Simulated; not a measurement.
System: HfO₂, space group P4_2/nmc (No. 137).

Input file:
```
crystal:
  lattice:
    - [3.5670966633, 0.0, 0.0]
    - [0.0, 3.5670966633, 0.0]
    - [0.0, 0.0, 5.1660575939]
  atoms:
    - { symbol: Hf, position: [0.5, 0.5, 0.5] }
    - { symbol: Hf, position: [0.0, 0.0, 0.0] }
    - { symbol: O, position: [0.0, 0.5, 0.700099535] }
    - { symbol: O, position: [0.5, 0.0, 0.799900465] }
    - { symbol: O, position: [0.5, 0.0, 0.299900465] }
    - { symbol: O, position: [0.0, 0.5, 0.200099535] }
kpoints:
  mp_grid: { grid: [6, 6, 4] }
hamiltonian:
  xc: pbesol
scf:
  occupations: { method: fixed }
phonons:
  method: dfpt
  dielectric: true
  qpoints: [[0, 0, 0]]
  rigid_motions: translations
```

Launched with:
```bash
dft run input.yaml --threads 4 --pin off --max-ram 5529MiB --backend cpu --events-out ev --progress --plain --runs-dir out
```

Computed with an electronic-structure code: perturbation theory at the zone centre of a relaxed insulator, optical modes (intensities summed over a level), dielectric tensors and Born charges, a negative frequency is imaginary, spin-unpolarised plane waves. Level: PBEsol.

periodic directions 3; potentials PAW; wave cutoff 420 eV; k mesh 6×6×4.

Predict the infrared spectrum of the zone-centre phonons.

The strongest infrared line is at 457.1 cm⁻¹, followed by 314.7 (56 % of it) and 78.0 (54 % of it).

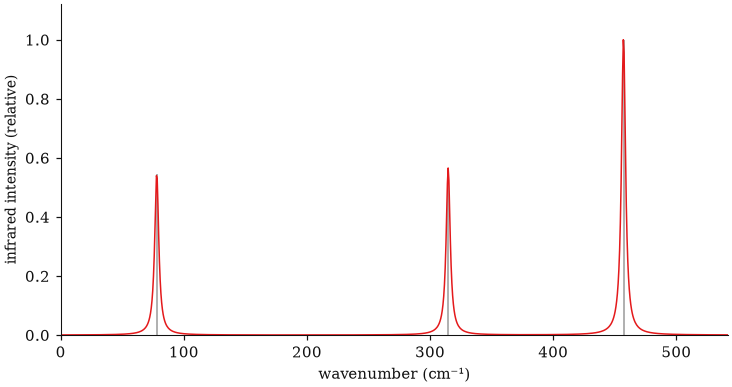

Lines are broadened by Lorentzians of 4 cm⁻¹ full width; the spectrum is scaled to its strongest line. These are zero-field (TO) frequencies; inactive modes don't show.

Timing: the PBEsol phonon run behind this took 69 s of wall time on 4 threads of Arm Neoverse V2, with a peak memory of 1.2 GiB. The host was shared, and the program was a development build.
